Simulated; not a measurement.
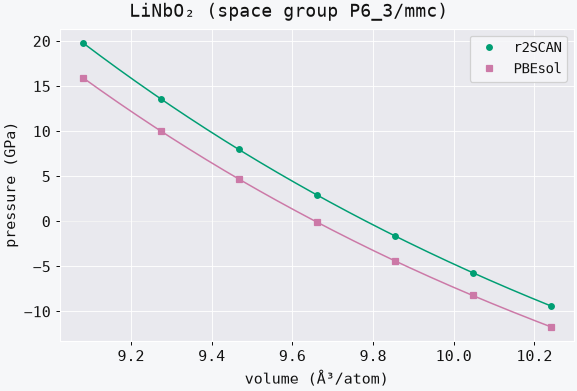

Plotted: pressure against volume, with one curve for each functional, for LiNbO₂ (space group P6_3/mmc).

How it was computed, with an electronic-structure code: plane-wave DFT, no spin polarisation; energies at scaled volumes of the given cell, shape and fractions fixed, counted from the fit's minimum, third-order Birch-Murnaghan fit. All runs: no spin polarisation.

```tsv
setting	value
k mesh	10×10×3
occupations	Fermi–Dirac
smearing width	0.05 eV
potentials	built-in PAW
```

Settings that differ: r2SCAN: density cutoff 2000 eV, wave cutoff 500 eV; PBEsol: density cutoff 1680 eV, wave cutoff 420 eV.

Give the values behind the plot as a table.

r2SCAN:
```json
{"volume (Å³/atom)": "9.08", "pressure (GPa)": "19.81"}
{"volume (Å³/atom)": "9.27", "pressure (GPa)": "13.59"}
{"volume (Å³/atom)": "9.47", "pressure (GPa)": "7.98"}
{"volume (Å³/atom)": "9.66", "pressure (GPa)": "2.94"}
{"volume (Å³/atom)": "9.85", "pressure (GPa)": "-1.60"}
{"volume (Å³/atom)": "10.05", "pressure (GPa)": "-5.69"}
{"volume (Å³/atom)": "10.24", "pressure (GPa)": "-9.37"}
```

PBEsol:
```json
{"volume (Å³/atom)": "9.08", "pressure (GPa)": "15.94"}
{"volume (Å³/atom)": "9.27", "pressure (GPa)": "10.02"}
{"volume (Å³/atom)": "9.47", "pressure (GPa)": "4.70"}
{"volume (Å³/atom)": "9.66", "pressure (GPa)": "-0.07"}
{"volume (Å³/atom)": "9.85", "pressure (GPa)": "-4.37"}
{"volume (Å³/atom)": "10.05", "pressure (GPa)": "-8.22"}
{"volume (Å³/atom)": "10.24", "pressure (GPa)": "-11.69"}
```

Limits of the calculation: the atomic fractions, and in a volume scan the shape, are frozen while scaling, which makes layered, chain and framework solids too stiff.

Wall times with 8 atoms in the input: PBEsol single point (7 runs), 0.81 to 1.8 s each; r2SCAN single point (7 runs), 2.7 to 3.8 s each; PBEsol equation of state, 7.5 s; r2SCAN equation of state, 22 s. They ran on 4 threads of Intel Xeon Platinum 8259CL (Skylake/Cascade Lake) or Intel Xeon Platinum 8488C (Sapphire Rapids). This isn't a like-for-like benchmark. The hosts were shared with other jobs. The program was a development build.
